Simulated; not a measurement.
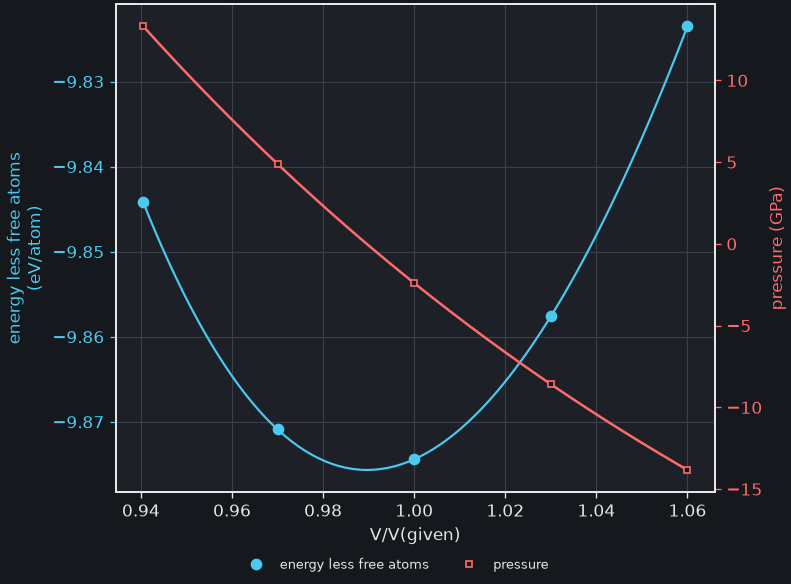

Caption: Energy less free atoms and pressure against V/V(given) for NbRu, space group Pm-3m (No. 221).

V(given) is 16.14 Å³/atom.

A third-order Birch–Murnaghan fit gives V0 = 15.97 Å³/atom, B0 = 234 GPa and B′ = 4.3. The energy less free atoms is −9.8442 eV/atom at V/V(given) 0.941 and −9.8235 eV/atom at 1.060; the lowest computed point is at V/V(given) 1.000 (−9.8744 eV/atom). The pressure falls from 13.3 GPa at V/V(given) 0.941 to −13.8 GPa at 1.060, and changes sign near 0.990.

Computed with an electronic-structure code: periodic Kohn-Sham DFT of a crystal at fixed atoms, scaled to the stated factor times the given cell; pressure positive in compression, energy less spherical unpolarised free atoms. Level: PBE.

- method: all-electron LAPW
- relativity: scalar
- k mesh: 11×11×11
- occupations: Fermi–Dirac
- smearing width: 0.03 eV
- basis error target: 0.25 (meV/atom)
- nucleus: Gaussian

Starting cell:
```yaml
crystal:
  lattice:
    - [3.18400, 0.00000, 0.00000]
    - [0.00000, 3.18400, 0.00000]
    - [0.00000, 0.00000, 3.18400]
  atoms:
    - { symbol: Nb, position: [0.00000, 0.00000, 0.00000] }
    - { symbol: Ru, position: [0.50000, 0.50000, 0.50000] }
```

Cost: 5 timed runs behind this (inputs of 2 atoms) needed 16 to 25 s of wall time each (median 17 s), on one thread (processor not recorded). The program was a development build.
